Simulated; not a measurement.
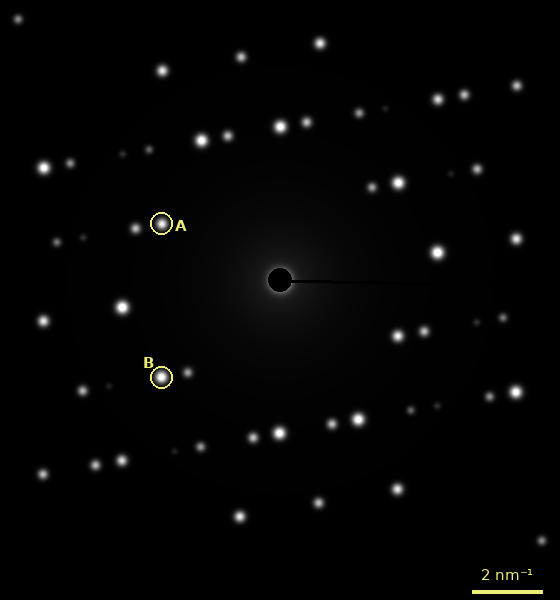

Kinematic zone-axis pattern, calculated for 300 keV electrons with B = 1 Å². Two individuals of a reflection twin are superposed (a geometric construction: whether this twin forms is not tested; the second individual is smaller and so fainter). Crystal: CmIr2, space group Fd-3m (No. 227), a = 7.56 Å, zone axis [110]. Structure: the input geometry of an electronic-structure calculation (not necessarily at equilibrium).

In the first individual spot A is -2 2 0 and spot B is -1 1 3.

Q: On which plane is the crystal twinned?

A: (1-1-1). The spot positions of the combined pattern are mirror-symmetric about the row through 2 -2 -2 (d = 2.183 Å), which both individuals share, while a single individual has only symmetry 2mm without that mirror line. Friedel's law adds the mirror line at right angles, so a twin on (1-12) would give the same picture; the more widely spaced plane was used.

Q: Which other reflections coincide?

A: Off the common row, 2 -2 4, 1 -1 5, 3 -3 3 and their kin fall on spots of the second individual; about 20 % of the first individual's visible spots are shared.

Run time: the run behind this (6 atoms in its input) took 9 s on 2 threads of Arm Neoverse V2, with a peak memory of 0.55 GiB. The command was `dft run input.yaml --threads 2 --pin off --max-ram 5120MiB --backend cpu --events-out ev --progress --plain --runs-dir out`. The host was shared with other jobs. The program was a development build.
